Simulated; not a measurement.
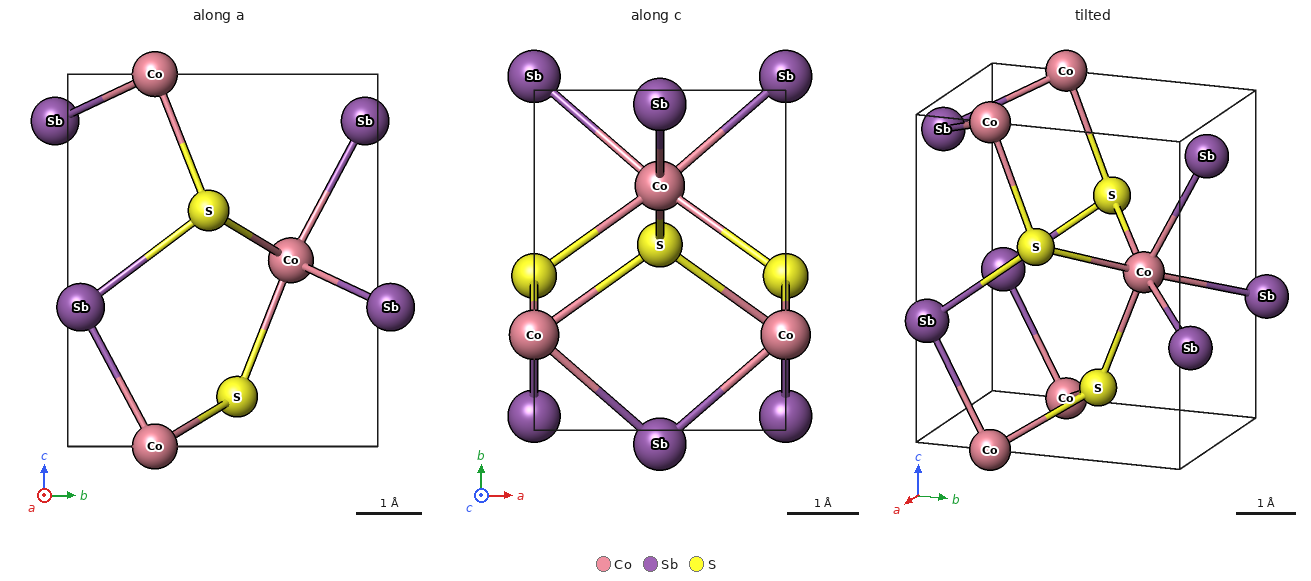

View along the a axis, along the c axis and slightly off an axis, drawn as a ball-and-stick model. The conventional unit cell is outlined; an atom on or near a face, edge or corner is repeated at each equivalent position.

Edges and angles: a = 3.586 Å, b = 4.843 Å, c = 5.816 Å, α = 90.00°, β = 90.00°, γ = 90.00°.

Connected in the drawing: Co–S up to 2.89 Å, Co–Sb up to 3.11 Å, S–Sb up to 2.83 Å (cut-off distances).

What is the chemical formula?

Answer. CoSbS. The cell holds 2 Co, 2 Sb, 2 S, counting shared atoms by their share.

Space group?

Answer. Pmn2_1 (No. 31), with Co on 2a, Sb on 2a and S on 2a.

What is the coordination of Co?

Answer. Each Co has three Sb and three S in a distorted octahedral arrangement (about 2.5 Å to Sb, 2.3 Å to S).

Describe the bonded network.

Answer. The bonds build a three-dimensional framework.

Note that this is a structure as deposited in the Crystallography Open Database, scaled to 98.2 % of the listed volume, and that it hasn't been relaxed. An electronic-structure calculation with the program was run on it.

Timing: the run behind this (6 atoms in its input) took 2.3 min on one thread (processor not recorded). The program was a development build.
